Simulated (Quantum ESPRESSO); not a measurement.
Relaxation of cell and atoms, with input and output: NaCl (part 2 of 2)

Continued. System: NaCl (Pm-3m, 2 atoms in the cell). Method: Kohn-Sham DFT of a periodic cell, PBEsol, SSSP 1.3 efficiency PBE, no spin polarisation (Quantum ESPRESSO 7.5); cutoff 857.16 eV, 8×8×8 k-mesh, fermi-dirac of 0.05 eV. The structure derives from a Materials Project entry.

Geometry of the input (Å; fractional positions):
```
3.5022  0.0000  0.0000
0.0000  3.5022  0.0000
0.0000  0.0000  3.5022
Cl 0.5000  0.5000  0.5000
Na 0.0000  0.0000  0.0000
```

**Log, continued**
```
     The total energy is F=E-TS. E is the sum of the following terms:
     one-electron contribution =     -77.47961446 Ry
     hartree contribution      =      43.44568210 Ry
     xc contribution           =     -23.49306373 Ry
     ewald contribution        =     -71.00027637 Ry

     convergence has been achieved in   8 iterations

     negative rho (up, down):  1.503E-02 0.000E+00

     Forces acting on atoms (cartesian axes, Ry/au):

     atom    1 type  1   force =     0.00000000    0.00000000    0.00000000
     atom    2 type  2   force =     0.00000000    0.00000000    0.00000000

     Total force =     0.000000     Total SCF correction =     0.000000

     Computing stress (Cartesian axis) and pressure

     negative rho (up, down):  1.503E-02 0.000E+00
          total   stress  (Ry/bohr**3)                   (kbar)     P=      -11.58
  -0.00007870   0.00000000   0.00000000          -11.58        0.00        0.00
   0.00000000  -0.00007870   0.00000000            0.00      -11.58        0.00
   0.00000000   0.00000000  -0.00007870            0.00        0.00      -11.58

     BFGS Geometry Optimization
     Energy error            =      1.3E-02 Ry
     Gradient error          =      0.0E+00 Ry/Bohr
     Cell gradient error     =      1.1E+02 kbar

     number of scf cycles    =   1
     number of bfgs steps    =   0

     enthalpy           new  =    -128.3302171907 Ry

     new trust radius        =       0.0645694457 bohr
     new conv_thr            =       0.0000000004 Ry

     new unit-cell volume =    273.69881 a.u.^3 (    40.55798 Ang^3 )
     density =      2.39266 g/cm^3

CELL_PARAMETERS (angstrom)
   3.435780699   0.000000000   0.000000000
   0.000000000   3.435780699   0.000000000
   0.000000000   0.000000000   3.435780699

ATOMIC_POSITIONS (angstrom)
Cl               1.7178903494        1.7178903494        1.7178903494
Na               0.0000000000        0.0000000000        0.0000000000

     NEW-OLD atomic charge density approx. for the potential
     New effective cutoffs (rho, wfc):  525.38   65.45

     negative rho (up, down):  1.485E-02 0.000E+00

     Self-consistent Calculation

     iteration #  1     ecut=    63.00 Ry     beta= 0.50
     Davidson diagonalization with overlap
     ethr =  1.00E-06,  avg # of iterations =  5.1

     negative rho (up, down):  1.487E-02 0.000E+00

     total energy              =    -128.52680186 Ry
     estimated scf accuracy    <       0.00001659 Ry

     iteration #  2     ecut=    63.00 Ry     beta= 0.50
     Davidson diagonalization with overlap
     ethr =  1.04E-07,  avg # of iterations =  3.9

     negative rho (up, down):  1.487E-02 0.000E+00

     total energy              =    -128.52753929 Ry
     estimated scf accuracy    <       0.00001683 Ry

[... 41 further cycles ...]
     iteration #  1     ecut=    63.00 Ry     beta= 0.50
     Davidson diagonalization with overlap
     c_bands:  2 eigenvalues not converged
     c_bands:  1 eigenvalues not converged
     c_bands:  1 eigenvalues not converged
     c_bands:  1 eigenvalues not converged
     c_bands:  1 eigenvalues not converged
     c_bands:  1 eigenvalues not converged
     ethr =  1.00E-06,  avg # of iterations = 16.1

     negative rho (up, down):  1.496E-02 0.000E+00

     total energy              =    -128.50626963 Ry
     estimated scf accuracy    <       0.03955125 Ry

     iteration #  2     ecut=    63.00 Ry     beta= 0.50
     Davidson diagonalization with overlap
     ethr =  2.47E-04,  avg # of iterations =  2.0

     negative rho (up, down):  1.477E-02 0.000E+00

     total energy              =    -128.51289274 Ry
     estimated scf accuracy    <       0.00193026 Ry

     iteration #  3     ecut=    63.00 Ry     beta= 0.50
     Davidson diagonalization with overlap
     ethr =  1.21E-05,  avg # of iterations =  2.4

     negative rho (up, down):  1.458E-02 0.000E+00

     total energy              =    -128.51297873 Ry
     estimated scf accuracy    <       0.00040691 Ry

     iteration #  4     ecut=    63.00 Ry     beta= 0.50
     Davidson diagonalization with overlap
     ethr =  2.54E-06,  avg # of iterations =  1.6

     negative rho (up, down):  1.459E-02 0.000E+00

     total energy              =    -128.51300495 Ry
     estimated scf accuracy    <       0.00000142 Ry

     iteration #  5     ecut=    63.00 Ry     beta= 0.50
     Davidson diagonalization with overlap
     ethr =  8.89E-09,  avg # of iterations =  4.0

     negative rho (up, down):  1.459E-02 0.000E+00

     total energy              =    -128.51300760 Ry
     estimated scf accuracy    <       0.00000031 Ry

     iteration #  6     ecut=    63.00 Ry     beta= 0.50
     Davidson diagonalization with overlap
     ethr =  1.92E-09,  avg # of iterations =  2.0

     negative rho (up, down):  1.459E-02 0.000E+00

     total energy              =    -128.51300803 Ry
     estimated scf accuracy    <       0.00000007 Ry

     iteration #  7     ecut=    63.00 Ry     beta= 0.50
     Davidson diagonalization with overlap
     ethr =  4.13E-10,  avg # of iterations =  2.3

     negative rho (up, down):  1.459E-02 0.000E+00

     total energy              =    -128.51300814 Ry
     estimated scf accuracy    <          5.7E-09 Ry

     iteration #  8     ecut=    63.00 Ry     beta= 0.50
     Davidson diagonalization with overlap
     ethr =  3.57E-11,  avg # of iterations =  2.1

     negative rho (up, down):  1.459E-02 0.000E+00

     total energy              =    -128.51300816 Ry
     estimated scf accuracy    <          3.0E-11 Ry

     iteration #  9     ecut=    63.00 Ry     beta= 0.50
     Davidson diagonalization with overlap
     ethr =  1.86E-13,  avg # of iterations =  4.5

     negative rho (up, down):  1.459E-02 0.000E+00

     total energy              =    -128.51300817 Ry
     estimated scf accuracy    <          2.7E-11 Ry

     iteration # 10     ecut=    63.00 Ry     beta= 0.50
     Davidson diagonalization with overlap
     ethr =  1.69E-13,  avg # of iterations =  2.0

     negative rho (up, down):  1.459E-02 0.000E+00

     End of self-consistent calculation

          k = 0.0000 0.0000 0.0000 (  1863 PWs)   bands (ev):

   -45.0813 -16.9811 -16.9811 -16.9811  -9.7024   4.0671   4.0671   4.0671
     9.6459  12.6865  12.6865  21.0794  21.0794  21.0794

          k = 0.0000 0.0000 0.1362 (  1895 PWs)   bands (ev):

   -45.0805 -16.9988 -16.9795 -16.9795  -9.6087   3.3302   4.1131   4.1131
    10.1664  12.8845  13.3352  19.9213  19.9213  21.2069

          k = 0.0000 0.0000 0.2723 (  1891 PWs)   bands (ev):

   -45.0786 -17.0412 -16.9758 -16.9758  -9.3691   1.9690   4.2279   4.2279
    11.0626  13.4576  14.7401  18.3871  18.3871  21.2507

          k = 0.0000 0.0000 0.4085 (  1908 PWs)   bands (ev):

   -45.0767 -17.0828 -16.9720 -16.9720  -9.1066   0.8771   4.3487   4.3487
    11.9362  14.2919  15.3381  17.3219  17.3219  19.1688

          k = 0.0000 0.0000-0.5446 (  1888 PWs)   bands (ev):

   -45.0760 -17.0998 -16.9705 -16.9705  -8.9896   0.4661   4.4008   4.4008
    12.3963  14.8393  15.1868  16.9444  16.9444  18.1998

          k = 0.0000 0.1362 0.1362 (  1889 PWs)   bands (ev):

   -45.0798 -17.0002 -16.9932 -16.9780  -9.5190   3.2812   3.5224   4.1606
    10.6785  13.2969  13.6884  18.7320  19.8533  20.2421

          k = 0.0000 0.1362 0.2723 (  1904 PWs)   bands (ev):

   -45.0779 -17.0382 -16.9910 -16.9744  -9.2900   2.0557   3.5903   4.2795
    11.5395  13.8240  14.8222  17.4073  18.4611  20.3384

          k = 0.0000 0.1362 0.4085 (  1901 PWs)   bands (ev):

   -45.0760 -17.0782 -16.9863 -16.9707  -9.0396   0.9912   3.7631   4.4047
    12.3794  14.1763  15.0588  17.0357  17.3853  20.6323

          k = 0.0000 0.1362-0.5446 (  1898 PWs)   bands (ev):

   -45.0752 -17.0946 -16.9843 -16.9692  -8.9281   0.5893   3.8394   4.4586
    12.9063  13.8845  15.3630  16.6667  17.0030  20.1960

          k = 0.0000 0.2723 0.2723 (  1893 PWs)   bands (ev):

   -45.0760 -17.0362 -17.0225 -16.9709  -9.0885   2.1384   2.5084   4.4086
    12.2414  13.6086  15.7578  16.9638  18.5509  18.8114

          k = 0.0000 0.2723 0.4085 (  1890 PWs)   bands (ev):

   -45.0742 -17.0672 -17.0205 -16.9675  -8.8690   1.2868   2.6127   4.5450
    12.2169  13.4913  16.3833  17.3058  17.5497  18.9124

          k = 0.0000 0.2723-0.5446 (  1914 PWs)   bands (ev):

   -45.0734 -17.0821 -17.0176 -16.9661  -8.7717   0.9117   2.7249   4.6039
    11.9318  13.7609  16.7666  16.9403  17.1547  19.0133

          k = 0.0000 0.4085 0.4085 (  1897 PWs)   bands (ev):

   -45.0723 -17.0587 -17.0520 -16.9643  -8.6839   1.5548   1.7296   4.6937
    10.9922  14.1438  17.1849  17.6842  17.7060  17.7682

          k = 0.0000 0.4085-0.5446 (  1910 PWs)   bands (ev):

   -45.0716 -17.0695 -17.0507 -16.9630  -8.6023   1.2797   1.7997   4.7580
    10.5058  14.5228  17.3150  17.3240  17.5922  17.8206

          k = 0.0000-0.5446-0.5446 (  1924 PWs)   bands (ev):

   -45.0708 -17.0643 -17.0643 -16.9617  -8.5277   1.4501   1.4501   4.8248
     9.9764  14.9179  17.4005  17.4005  17.4869  17.4869

          k = 0.1362 0.1362 0.1362 (  1887 PWs)   bands (ev):

   -45.0790 -17.0011 -16.9915 -16.9915  -9.4328   3.2576   3.5782   3.5782
    11.1970  13.8334  13.8334  18.6821  18.9116  18.9116

          k = 0.1362 0.1362 0.2723 (  1900 PWs)   bands (ev):

   -45.0771 -17.0354 -16.9912 -16.9874  -9.2127   2.1420   3.5904   3.7187
    12.0204  14.2243  14.8084  17.2276  17.7904  19.1115

          k = 0.1362 0.1362 0.4085 (  1890 PWs)   bands (ev):

   -45.0752 -17.0739 -16.9863 -16.9832  -8.9722   1.1009   3.7842   3.8686
    12.7849  14.4008  14.6795  16.1168  18.4202  19.3980

          k = 0.1362 0.1362-0.5446 (  1902 PWs)   bands (ev):

   -45.0745 -17.0898 -16.9842 -16.9815  -8.8654   0.7067   3.8710   3.9338
    13.4903  13.6287  14.8583  15.7858  18.7018  19.5022

          k = 0.1362 0.2723 0.2723 (  1901 PWs)   bands (ev):

   -45.0753 -17.0333 -17.0204 -16.9849  -9.0155   2.2319   2.5747   3.8190
    12.5827  14.0489  15.4280  16.9710  17.6958  18.1050

          k = 0.1362 0.2723 0.4085 (  1891 PWs)   bands (ev):

   -45.0734 -17.0636 -17.0185 -16.9809  -8.8008   1.3843   2.6826   3.9875
    12.3470  14.0113  15.2157  16.7453  18.1413  18.9763

          k = 0.1362 0.2723-0.5446 (  1896 PWs)   bands (ev):

   -45.0727 -17.0781 -17.0157 -16.9792  -8.7058   1.0128   2.7923   4.0619
    12.0544  14.3780  14.7038  16.8052  18.2846  19.3580

          k = 0.1362 0.4085 0.4085 (  1889 PWs)   bands (ev):

   -45.0716 -17.0557 -17.0495 -16.9772  -8.6149   1.6420   1.7992   4.1563
    11.1538  14.4949  15.4076  16.2943  19.2284  19.2900

          k = 0.1362 0.4085-0.5446 (  1900 PWs)   bands (ev):

   -45.0708 -17.0665 -17.0483 -16.9756  -8.5329   1.3602   1.8695   4.2304
    10.6793  14.9602  15.0196  16.2208  19.3726  19.6609

          k = 0.1362-0.5446-0.5446 (  1892 PWs)   bands (ev):

   -45.0701 -17.0617 -17.0617 -16.9741  -8.4568   1.5202   1.5202   4.3041
    10.1654  15.1792  15.1792  15.8549  19.7733  19.7733

          k = 0.2723 0.2723 0.2723 (  1899 PWs)   bands (ev):

   -45.0734 -17.0295 -17.0154 -17.0154  -8.8295   2.3888   2.7436   2.7436
    12.8063  14.4108  14.4108  17.3853  17.7715  17.7715

          k = 0.2723 0.2723 0.4085 (  1892 PWs)   bands (ev):

   -45.0716 -17.0551 -17.0162 -17.0104  -8.6274   1.6346   2.8071   2.9274
    12.4146  13.4187  14.3740  17.6794  17.9426  19.7686

          k = 0.2723 0.2723-0.5446 (  1894 PWs)   bands (ev):

   -45.0709 -17.0687 -17.0135 -17.0083  -8.5381   1.2743   2.9256   3.0086
    12.1202  13.0355  14.4610  17.8044  18.0718  20.8439

          k = 0.2723 0.4085 0.4085 (  1895 PWs)   bands (ev):

   -45.0698 -17.0485 -17.0436 -17.0080  -8.4394   1.8659   1.9777   3.0684
    11.5716  13.3514  13.6179  17.9289  20.1604  20.2124

          k = 0.2723 0.4085-0.5446 (  1880 PWs)   bands (ev):

   -45.0691 -17.0592 -17.0424 -17.0060  -8.3566   1.5671   2.0483   3.1562
    11.1394  13.1136  13.6603  18.0447  20.3487  21.3259

          k = 0.2723-0.5446-0.5446 (  1876 PWs)   bands (ev):

   -45.0683 -17.0553 -17.0553 -17.0041  -8.2766   1.7001   1.7001   3.2388
    10.6742  13.3040  13.3040  18.1572  20.9075  21.6971

          k = 0.4085 0.4085 0.4085 (  1875 PWs)   bands (ev):

   -45.0680 -17.0424 -17.0376 -17.0376  -8.2493   2.0902   2.1736   2.1736
    11.8494  12.3946  12.3946  20.3314  20.7198  20.7198

          k = 0.4085 0.4085-0.5446 (  1888 PWs)   bands (ev):

   -45.0673 -17.0519 -17.0377 -17.0351  -8.1656   1.7955   2.2296   2.2608
    11.5701  11.9569  12.4785  19.8535  20.8124  20.8938

          k = 0.4085-0.5446-0.5446 (  1892 PWs)   bands (ev):

   -45.0666 -17.0489 -17.0489 -17.0340  -8.0815   1.8979   1.8979   2.3326
    11.2935  12.0485  12.0485  19.2310  21.0318  22.8529

          k =-0.5446-0.5446-0.5446 (  1904 PWs)   bands (ev):

   -45.0659 -17.0463 -17.0463 -17.0463  -7.9956   1.9861   1.9861   1.9861
    11.6018  11.6018  11.6018  18.5691  23.2237  23.2237

     the Fermi energy is     6.3975 ev

!    total energy              =    -128.51300817 Ry
     estimated scf accuracy    <          1.8E-13 Ry
     smearing contrib. (-TS)   =      -0.00000000 Ry
     internal energy E=F+TS    =    -128.51300817 Ry

     The total energy is F=E-TS. E is the sum of the following terms:
     one-electron contribution =     -67.42150234 Ry
     hartree contribution      =      39.86592496 Ry
     xc contribution           =     -23.62084589 Ry
     ewald contribution        =     -77.33658489 Ry

     convergence has been achieved in  10 iterations

     negative rho (up, down):  1.459E-02 0.000E+00

     Forces acting on atoms (cartesian axes, Ry/au):

     atom    1 type  1   force =     0.00000000    0.00000000    0.00000000
     atom    2 type  2   force =     0.00000000    0.00000000    0.00000000

     Total force =     0.000000     Total SCF correction =     0.000000

     Computing stress (Cartesian axis) and pressure

     negative rho (up, down):  1.459E-02 0.000E+00
          total   stress  (Ry/bohr**3)                   (kbar)     P=      100.02
   0.00067992   0.00000000   0.00000000          100.02        0.00        0.00
   0.00000000   0.00067992   0.00000000            0.00      100.02        0.00
   0.00000000   0.00000000   0.00067992            0.00        0.00      100.02

=------------------------------------------------------------------------------=
   JOB DONE.
=------------------------------------------------------------------------------=
```

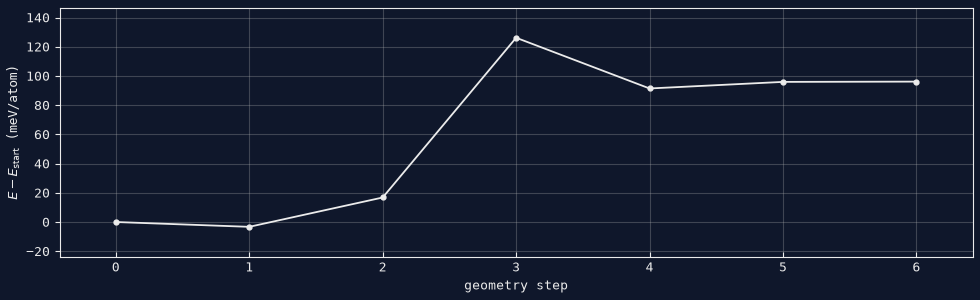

**Figure 1.** Progress of the relaxation, step by step (steps are counted from 0).

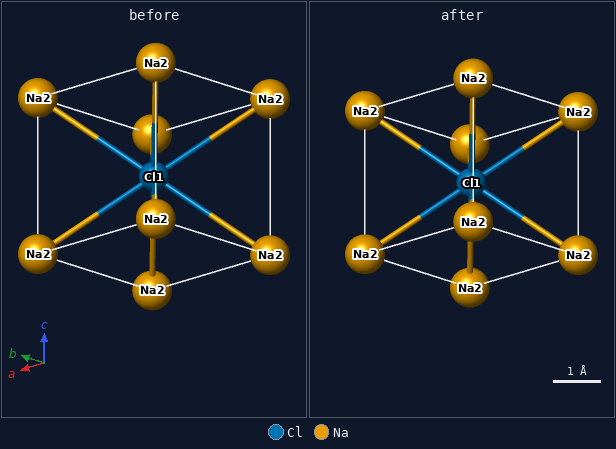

**Figure 2.** Before (left) and after (right) the relaxation, at one scale (ball-and-stick view of the cell of the calculation, seen at an oblique angle). The atoms keep their places relative to the cell (all moves are under 0.005 Å). The volume changes by −22.6 %, with a = b = c 3.502 → 3.215 Å (−8.2 %). Distances before and after: Cl1–Na2 3.033 → 2.784 Å. The space group stays Pm-3m (No. 221). Over 6 geometry steps the energy rises by 96.1 meV per atom. All forces vanish by symmetry, so only the cell relaxes. (Atoms are counted from 1 in the order of the input.)

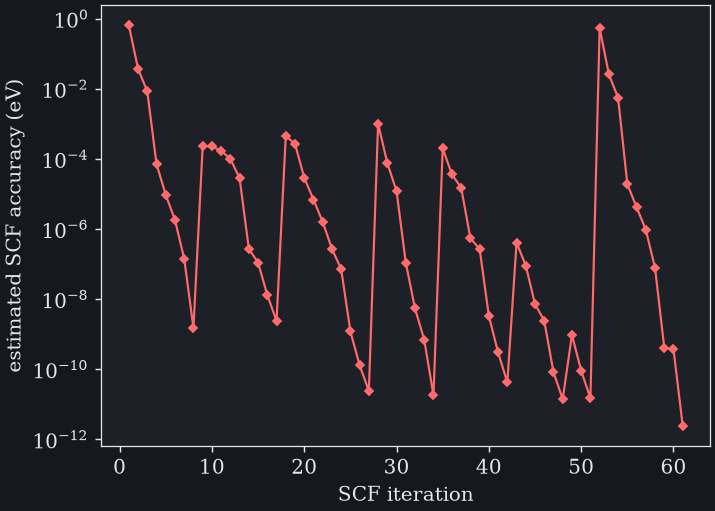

**Figure 3.** Convergence of the self-consistent field: estimated SCF accuracy against the iteration. The field takes 61 iterations in all.

**Summary**

```json
{"quantity": "outcome", "value": "converged"}
{"quantity": "space group (tolerance 0.01 Å)", "value": "Pm-3m (221)"}
{"quantity": "electrons treated", "value": "16"}
{"quantity": "free energy", "value": "−1748.5086 eV"}
{"quantity": "Fermi energy", "value": "6.397 eV"}
{"quantity": "gap on the k-point mesh", "value": "4.82 eV"}
{"quantity": "pressure", "value": "10.00 GPa"}
{"quantity": "final volume", "value": "33.24 Å³"}
{"quantity": "largest force (length of the vector) at the end", "value": "under 0.001 eV/Å"}
{"quantity": "final cell", "value": "a = 3.215 Å, b = 3.215 Å, c = 3.215 Å, α = 90.00°, β = 90.00°, γ = 90.00°"}
{"quantity": "hardware", "value": "1 thread of Arm Neoverse V1, 24 GiB of memory available, shared host"}
{"quantity": "wall time", "value": "2.8 min"}
{"quantity": "peak memory", "value": "0.24 GiB"}
```

**Notes**

Further notes kept with the run: potentials made for another functional. Notes on the run: negative rho. Points of doubt noted for this run: potentials made for another functional. The cell is under a pressure of 10.0 GPa at this level, so it is not at its volume of zero pressure.
